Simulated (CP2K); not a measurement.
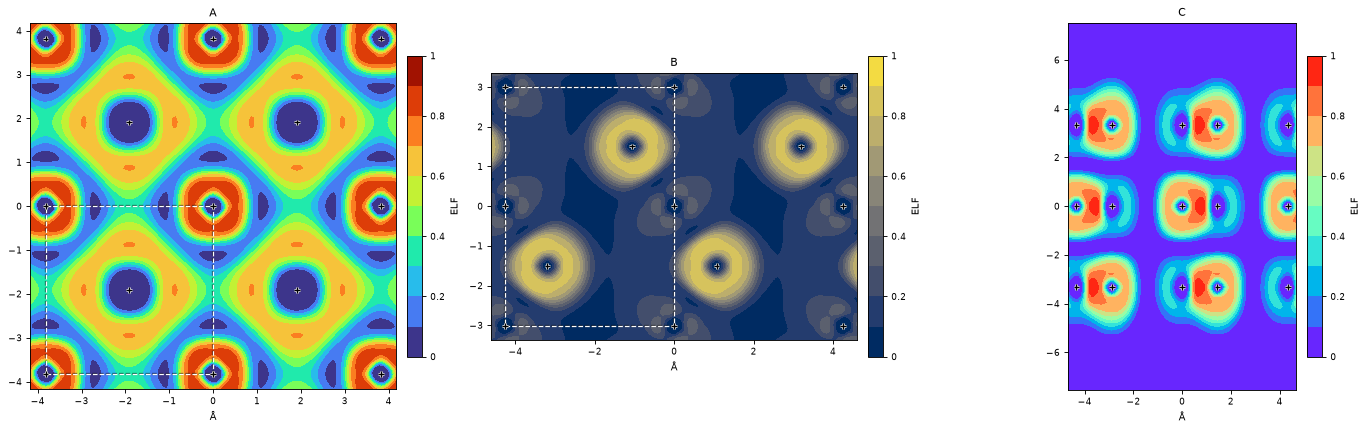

The ELF of 3 systems, each on a plane through atoms (crosses mark nuclei in the plane).

Level of theory: Kohn-Sham DFT of a periodic cell, PBE, GTH-PBE with UZH-TZVP basis in CP2K.

System 1: Cu$_{2}$O, the (101) plane of the conventional cell. Space group Pn-3m; computed pressure about 5 GPa in this cell.

```cif
data_structure
_symmetry_space_group_name_H-M 'P 1'
_symmetry_Int_Tables_number 1
_cell_length_a 4.2600
_cell_length_b 4.2600
_cell_length_c 4.2600
_cell_angle_alpha 90.000
_cell_angle_beta 90.000
_cell_angle_gamma 90.000
_cell_volume 77.31
loop_
_atom_site_label
_atom_site_type_symbol
_atom_site_fract_x
_atom_site_fract_y
_atom_site_fract_z
_atom_site_occupancy
Cu1 Cu 0.75000 0.25000 0.75000 1
Cu2 Cu 0.75000 0.75000 0.25000 1
Cu3 Cu 0.25000 0.75000 0.75000 1
Cu4 Cu 0.25000 0.25000 0.25000 1
O1 O 0.50000 0.50000 0.50000 1
O2 O 0.00000 0.00000 0.00000 1
```

System 2: BN (slab), the (110) plane of the calculation cell, a cut from vacuum to vacuum. 

System 3: TiAl$_{3}$, the (001) plane of the conventional cell. Space group I4/mmm; a structure from a database of computed crystals, not necessarily the ambient phase; changed on purpose from its base cell (strain = 0.01).

Match each panel to its system.

Panel A is system 3, TiAl$_{3}$: the plane holds Ti and Al. Ti–Al (2.70 Å): the ELF is about 0.35 at the midpoint. Panel B is system 1, Cu$_{2}$O: the plane holds Cu and O. Cu–O (1.84 Å): the ELF peaks at about 0.85 in the valence shell of O, 0.6 Å from its nucleus, and is about 0.25 at the midpoint: no shared electron pair shows on this line. Panel C is system 2, BN: the plane holds B and N. B–N (1.45 Å): the ELF peaks at about 0.95 between the atoms, as expected for a shared but strongly polarised pair.

Timing: 3 timed runs behind this needed 47 s to 6.4 min of wall time each, on 1 to 2 threads or MPI ranks of Arm Neoverse V1. For example: PBE single point (6 atoms), 3.8 min on one thread; PBE relaxation (4 atoms), 6.4 min on one thread. Launch command of the longest: `OMP_NUM_THREADS=1 cp2k.psmp -i tial3_relax.inp -o tial3_relax.out`. The times give a sense of scale, and aren't a controlled comparison. The hosts were shared, so the times are rough.
